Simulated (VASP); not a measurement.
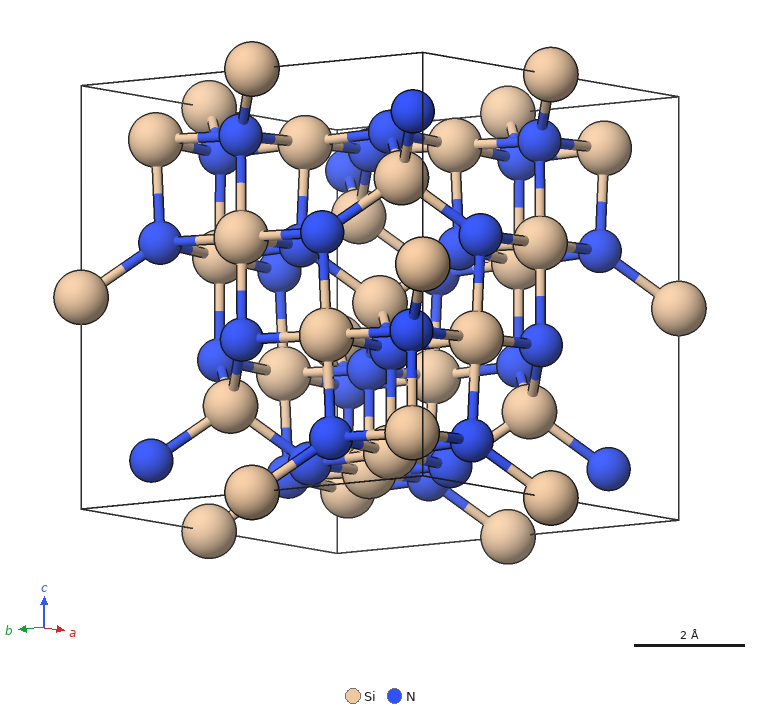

*The structure as given in the input (ball-and-stick view of the cell 4 times as large as that of the calculation, set on its symmetry axes, seen at an oblique angle).*

Run report: Si₃N₄, geometry relaxation (part 1 of 3)

The run: geometry relaxation of Si₃N₄ (Fd-3m, 14 atoms in the cell). Method and program: Kohn-Sham DFT of a periodic cell, PBE, VASP PAW PBE potentials, soft, no spin polarisation (VASP 6.6.1).

The structure derives from a Materials Project entry.

**OSZICAR**
```
N       E                     dE             d eps       ncg     rms          rms(c)
DAV:   1     0.236015353168E+03    0.23602E+03   -0.22948E+04   320   0.989E+02
DAV:   2    -0.114288416177E+03   -0.35030E+03   -0.33889E+03   392   0.325E+02
DAV:   3    -0.125645765083E+03   -0.11357E+02   -0.11314E+02   384   0.583E+01
DAV:   4    -0.125767887779E+03   -0.12212E+00   -0.12173E+00   384   0.685E+00
DAV:   5    -0.125769712797E+03   -0.18250E-02   -0.18246E-02   360   0.753E-01    0.457E+01
DAV:   6    -0.112425934618E+03    0.13344E+02   -0.52575E+01   376   0.407E+01    0.530E+01
DAV:   7    -0.112381603820E+03    0.44331E-01   -0.17150E+00   408   0.660E+00    0.423E+01
DAV:   8    -0.112345928109E+03    0.35676E-01   -0.19039E-01   376   0.272E+00    0.331E+00
DAV:   9    -0.112316109253E+03    0.29819E-01   -0.10653E-01   384   0.175E+00    0.259E+00
DAV:  10    -0.112315856604E+03    0.25265E-03   -0.48447E-03   416   0.350E-01    0.150E+00
DAV:  11    -0.112316003434E+03   -0.14683E-03   -0.16540E-03   376   0.203E-01    0.164E-01
DAV:  12    -0.112316027401E+03   -0.23967E-04   -0.19851E-04   384   0.772E-02    0.108E-01
DAV:  13    -0.112316031235E+03   -0.38337E-05   -0.16933E-05   384   0.213E-02    0.126E-01
DAV:  14    -0.112316027565E+03    0.36695E-05   -0.13511E-05   384   0.186E-02    0.384E-02
DAV:  15    -0.112316027486E+03    0.78724E-07   -0.48092E-07   256   0.363E-03
   1 F= -.11231603E+03 E0= -.11231603E+03  d E =-.112316E+03
       N       E                     dE             d eps       ncg     rms          rms(c)
DAV:   1    -0.112326384121E+03   -0.10357E-01   -0.55292E-01   384   0.559E+00    0.242E+00
DAV:   2    -0.112314784657E+03    0.11599E-01   -0.41273E-02   368   0.116E+00    0.621E-01
DAV:   3    -0.112313814217E+03    0.97044E-03   -0.40495E-03   408   0.339E-01    0.212E-01
DAV:   4    -0.112313644537E+03    0.16968E-03   -0.25672E-04   368   0.902E-02    0.120E-01
DAV:   5    -0.112313550598E+03    0.93939E-04   -0.10392E-04   384   0.469E-02    0.962E-02
DAV:   6    -0.112313547134E+03    0.34634E-05   -0.28532E-05   376   0.296E-02    0.166E-02
DAV:   7    -0.112313548107E+03   -0.97254E-06   -0.97020E-07   232   0.519E-03
   2 F= -.11231355E+03 E0= -.11231355E+03  d E =0.247938E-02
       N       E                     dE             d eps       ncg     rms          rms(c)
DAV:   1    -0.112322790235E+03   -0.92431E-02   -0.19328E-01   376   0.329E+00    0.142E+00
DAV:   2    -0.112318686072E+03    0.41042E-02   -0.14544E-02   360   0.686E-01    0.366E-01
DAV:   3    -0.112318340724E+03    0.34535E-03   -0.14052E-03   392   0.199E-01    0.122E-01
DAV:   4    -0.112318279409E+03    0.61315E-04   -0.90744E-05   376   0.534E-02    0.686E-02
DAV:   5    -0.112318241858E+03    0.37551E-04   -0.35515E-05   368   0.274E-02    0.560E-02
DAV:   6    -0.112318238051E+03    0.38067E-05   -0.95583E-06   368   0.171E-02    0.981E-03
DAV:   7    -0.112318237066E+03    0.98538E-06   -0.34211E-07   192   0.311E-03
   3 F= -.11231824E+03 E0= -.11231824E+03  d E =-.220958E-02
       N       E                     dE             d eps       ncg     rms          rms(c)
DAV:   1    -0.112318237365E+03    0.68681E-06   -0.36120E-05   384   0.449E-02    0.193E-02
DAV:   2    -0.112318236277E+03    0.10876E-05   -0.24632E-06   200   0.939E-03    0.542E-03
DAV:   3    -0.112318236153E+03    0.12372E-06   -0.64096E-07   160   0.361E-03
   4 F= -.11231824E+03 E0= -.11231824E+03  d E =-.220867E-02
       N       E                     dE             d eps       ncg     rms          rms(c)
DAV:   1    -0.112318242379E+03   -0.61023E-05   -0.54645E-03   336   0.415E-01    0.870E-02
DAV:   2    -0.112318244450E+03   -0.20703E-05   -0.19655E-04   376   0.776E-02    0.260E-02
DAV:   3    -0.112318241196E+03    0.32538E-05   -0.66632E-06   336   0.141E-02    0.221E-02
DAV:   4    -0.112318240626E+03    0.57002E-06   -0.25910E-06   272   0.857E-03
   5 F= -.11231824E+03 E0= -.11231824E+03  d E =-.447246E-05
       N       E                     dE             d eps       ncg     rms          rms(c)
DAV:   1    -0.112318252069E+03   -0.10873E-04   -0.11659E-03   336   0.192E-01    0.399E-02
DAV:   2    -0.112318252628E+03   -0.55925E-06   -0.43363E-05   376   0.363E-02    0.124E-02
DAV:   3    -0.112318252047E+03    0.58182E-06   -0.12388E-06   224   0.626E-03
   6 F= -.11231825E+03 E0= -.11231825E+03  d E =-.158934E-04
```

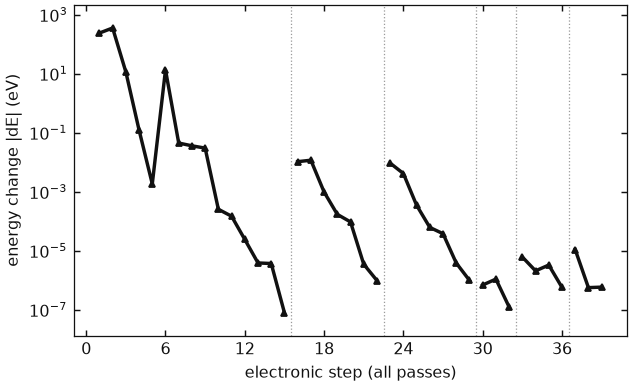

*Convergence of the self-consistent field: energy change |dE| against the electronic step. Each stretch between dotted lines is the SCF of one geometry step of a relaxation.*

The 6 ionic steps take 3 to 15 electronic steps each. The density is held fixed in the first few steps, and dE rises again when its update begins.

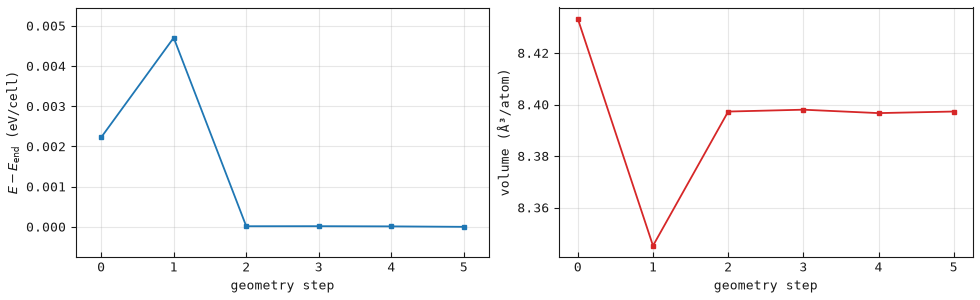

*Progress of the relaxation, step by step (steps are counted from 0).*

The energy falls by 2.2 meV per cell of the calculation in 5 geometry steps. The largest force component goes from 0.013 to 0.00069 eV/Å. No atom moves by more than 0.005 Å relative to the cell. 

**Parts of OUTCAR**
```
SYSTEM = Si3N4
   EDIFF = 1E-6
   EDIFFG = -0.01
   ENCUT = 300
   GGA = PE
   IBRION = 2
   ISIF = 3
   ISMEAR = 0
   LASPH = .TRUE.
   LREAL = .FALSE.
   NELM = 80
   NSW = 90
   PREC = Accurate

 ion  position               nearest neighbor table
   1  0.125  0.125  0.625-   7 1.89  13 1.89  10 1.89  12 1.89   8 1.89  14 1.89   4 2.75   2 2.75
                             3 2.75   4 2.75   2 2.75   3 2.75
   2  0.125  0.625  0.125-   7 1.89  13 1.89   9 1.89  11 1.89   8 1.89  14 1.89   4 2.75   1 2.75
                             1 2.75   3 2.75   4 2.75   3 2.75
   3  0.625  0.125  0.125-   7 1.89  13 1.89  10 1.89  11 1.89  12 1.89   9 1.89   4 2.75   1 2.75
                             2 2.75   1 2.75   2 2.75   4 2.75
   4  0.125  0.125  0.125-   9 1.89  11 1.89  10 1.89   8 1.89  12 1.89  14 1.89   1 2.75   2 2.75
                             3 2.75   1 2.75   2 2.75   3 2.75
   5  0.750  0.750  0.750-   8 1.79   9 1.79  10 1.79  13 1.79
   6  0.500  0.500  0.500-  11 1.79  12 1.79  14 1.79   7 1.79
   7  0.368  0.368  0.368-   6 1.79   2 1.89   3 1.89   1 1.89
   8  0.353  0.882  0.882-   5 1.79   4 1.89   1 1.89   2 1.89
   9  0.882  0.882  0.353-   5 1.79   4 1.89   2 1.89   3 1.89
  10  0.882  0.353  0.882-   5 1.79   4 1.89   1 1.89   3 1.89
  11  0.368  0.368  0.897-   6 1.79   4 1.89   2 1.89   3 1.89
  12  0.368  0.897  0.368-   6 1.79   4 1.89   1 1.89   3 1.89
  13  0.882  0.882  0.882-   5 1.79   2 1.89   3 1.89   1 1.89
  14  0.897  0.368  0.368-   6 1.79   4 1.89   1 1.89   2 1.89

  LATTYP: Found a face centered cubic cell.
 ALAT       =     7.7874360000

  Lattice vectors:

 A1 = (   0.0000000000,   3.8937180000,   3.8937180000)
 A2 = (   3.8937180000,   0.0000000000,   3.8937180000)
 A3 = (   3.8937180000,   3.8937180000,   0.0000000000)

Analysis of symmetry for initial positions (statically):
=====================================================================
 Subroutine PRICEL returns:
 Original cell was already a primitive cell.

 Routine SETGRP: Setting up the symmetry group for a
 face centered cubic supercell.

 Subroutine GETGRP returns: Found 48 space group operations
 (whereof 24 operations were pure point group operations)
 out of a pool of 48 trial point group operations.

The static configuration has the point symmetry T_d .
 The point group associated with its full space group is O_h .

Analysis of symmetry for dynamics (positions and initial velocities):
=====================================================================
 Subroutine PRICEL returns:
 Original cell was already a primitive cell.

 Routine SETGRP: Setting up the symmetry group for a
 face centered cubic supercell.

 Subroutine GETGRP returns: Found 48 space group operations
 (whereof 24 operations were pure point group operations)
 out of a pool of 48 trial point group operations.

The dynamic configuration has the point symmetry T_d .
 The point group associated with its full space group is O_h .

 Subroutine INISYM returns: Found 48 space group operations
 (whereof 24 operations are pure point group operations),
 and found     1 'primitive' translations

----------------------------------------------------------------------------------------

                                     Primitive cell

  volume of cell :     118.0656

  direct lattice vectors                    reciprocal lattice vectors
     0.000000000  3.893718000  3.893718000    -0.128411970  0.128411970  0.128411970
     3.893718000  0.000000000  3.893718000     0.128411970 -0.128411970  0.128411970
     3.893718000  3.893718000  0.000000000     0.128411970  0.128411970 -0.128411970

  length of vectors
     5.506548804  5.506548804  5.506548804     0.222416057  0.222416057  0.222416057

  position of ions in fractional coordinates (direct lattice)
     0.125000000  0.125000000  0.625000000
     0.125000000  0.625000000  0.125000000
     0.625000000  0.125000000  0.125000000
     0.125000000  0.125000000  0.125000000
     0.750000000  0.750000000  0.750000000
     0.500000000  0.500000000  0.500000000
     0.367563000  0.367563000  0.367563000
     0.352689000  0.882437000  0.882437000
     0.882437000  0.882437000  0.352689000
     0.882437000  0.352689000  0.882437000
     0.367563000  0.367563000  0.897311000
     0.367563000  0.897311000  0.367563000
     0.882437000  0.882437000  0.882437000
     0.897311000  0.367563000  0.367563000

  ion indices of the primitive-cell ions
   primitive index   ion index
                 1           1
                 2           2
                 3           3
                 4           4
                 5           5
                 6           6
                 7           7
                 8           8
                 9           9
                10          10
                11          11
                12          12
                13          13
                14          14

----------------------------------------------------------------------------------------

 KPOINTS: k-points

Automatic generation of k-mesh.
 Grid dimensions read from file:
 generate k-points for:    3    3    3

 Generating k-lattice:

  Cartesian coordinates                     Fractional coordinates (reciprocal lattice)
    -0.042803990  0.042803990  0.042803990     0.333333333  0.000000000  0.000000000
     0.042803990 -0.042803990  0.042803990     0.000000000  0.333333333  0.000000000
     0.042803990  0.042803990 -0.042803990     0.000000000  0.000000000  0.333333333

  Length of vectors
     0.074138686  0.074138686  0.074138686

  Shift w.r.t. Gamma in fractional coordinates (k-lattice)
     0.000000000  0.000000000  0.000000000

 Subroutine IBZKPT returns following result:
 ===========================================

 Found      4 irreducible k-points:

 Following reciprocal coordinates:
            Coordinates               Weight
  0.000000  0.000000  0.000000      1.000000
  0.333333  0.000000  0.000000      8.000000
  0.333333  0.333333  0.000000      6.000000
 -0.333333  0.333333  0.000000     12.000000
   k-points           NKPTS =      4   k-points in BZ     NKDIM =      4   number of bands    NBANDS=     40
   number of dos      NEDOS =    301   number of ions     NIONS =     14
   total plane-waves  NPLWV =  32768
   dimension x,y,z NGX =    32 NGY =   32 NGZ =   32
   dimension x,y,z NGXF=    64 NGYF=   64 NGZF=   64
   ions per type =               6   8
   NGX,Y,Z   is equivalent  to a cutoff of   9.66,  9.66,  9.66 a.u.
   NGXF,Y,Z  is equivalent  to a cutoff of  19.32, 19.32, 19.32 a.u.
 SYSTEM =  Si3N4
   PREC   = accura    normal or accurate (medium, high low for compatibility)
   ISTART =      0    job   : 0-new  1-cont  2-samecut
   ICHARG =      2    charge: 1-file 2-atom 10-const
   ISPIN  =      1    spin polarized calculation?
   LNONCOLLINEAR =      F non collinear calculations
   LSORBIT =      F    spin-orbit coupling
   LASPH  =      T    aspherical Exc in radial PAW
   ENCUT  =  300.0 eV  22.05 Ry    4.70 a.u.   7.78  7.78  7.78*2*pi/ulx,y,z
   NELM   =     80;   NELMIN=  2; NELMDL= -5     # of ELM steps
   EDIFF  = 0.1E-05   stopping-criterion for ELM
   LREAL  =      F    real-space projection
   EDIFFG = -.1E-01   stopping-criterion for IOM
   NSW    =     90    number of steps for IOM
   IBRION =      2    ionic relax: 0-MD 1-quasi-New 2-CG
   NFREE  =      1    steps in history (QN), initial steepest desc. (CG)
   ISIF   =      3    stress and relaxation
   ISYM   =      2    0-nonsym 1-usesym 2-fastsym
   POTIM  = 0.5000    time-step for ionic-motion
   TEBEG  =    0.0;   TEEND  =   0.0 temperature during run
   PSTRESS=    0.0 pullay stress
   NELECT =      64.0000    total number of electrons
   NUPDOWN=      -1.0000    fix difference up-down
   EMIN   =  10.00;   EMAX   =-10.00  energy-range for DOS
   EFERMI =   0.00;   METHOD = LEGACY
   ISMEAR =     0;   SIGMA  =   0.03  broadening in eV -4-tet -1-fermi 0-gaus
   EFERMI_NEDOS =   21; number of points for ismear=-14 and -15
   IALGO  =     38    algorithm
   IMIX   =      4    mixing-type and parameters
     AMIX     =   0.40;   BMIX     =  1.00
     AMIX_MAG =   1.60;   BMIX_MAG =  1.00
  volume/ion in A,a.u.               =       8.43        56.91
  Fermi-wavevector in a.u.,A,eV,Ry     =   1.334833  2.522469 24.242584  1.781780
  Thomas-Fermi vector in A             =   2.463584
   LORBIT       =      0    0 simple, 1 ext, 2 COOP (PROOUT), +10 PAW based schemes
   GGA     = PE    functional components
   LHFCALC =     F    Hartree Fock is set to
   AEXX    =    0.0000 exact exchange contribution
   IVDW    =     0    specifies the selected vdW correction
   LEPSILON=     F    determine dielectric tensor
   LRPA    =     F    only Hartree local field effects (RPA)
 conjugate gradient relaxation of ions
 non-spin polarized calculation
 Gauss-broadening in eV      SIGMA  =   0.03
  energy-cutoff  :      300.00
  volume of cell :      118.07
 maximum number of plane-waves:      1411
   NGX = 15   NGY = 15   NGZ = 15

--------------------------------------- Ionic step        1  -------------------------------------------

 number of electron      64.0000016 magnetization

 Free energy of the ion-electron system (eV)
  ---------------------------------------------------
  ext. energy  EPLUGINS =         0.00000000
  ---------------------------------------------------
  free energy    TOTEN  =      -112.31602749 eV

  energy without entropy =     -112.31602749  energy(sigma->0) =     -112.31602749

------------------------ aborting loop because EDIFF is reached ----------------------------------------

  FORCE on cell =-STRESS in cart. coord.  units (eV):
  Direction    XX          YY          ZZ          XY          YZ          ZX
  --------------------------------------------------------------------------------------
  -------------------------------------------------------------------------------------
  Total       -1.0133904     -1.0133904     -1.0133904      0.0000000      0.0000000      0.0000000
  in kB      -13.7519368    -13.7519368    -13.7519368      0.0000000      0.0000000      0.0000000
  external PRESSURE =     -13.7519368 kB  Pullay stress =       0.0000000 kB
```

Time and hardware: the PBE cell relaxation behind this (14 atoms in its input) took 19 s (wall time) on 4 MPI ranks of Intel Xeon Platinum 8488C (Sapphire Rapids). Launch command: `mpirun -np 4 vasp_std > vasp.out`. The host was shared with other jobs.
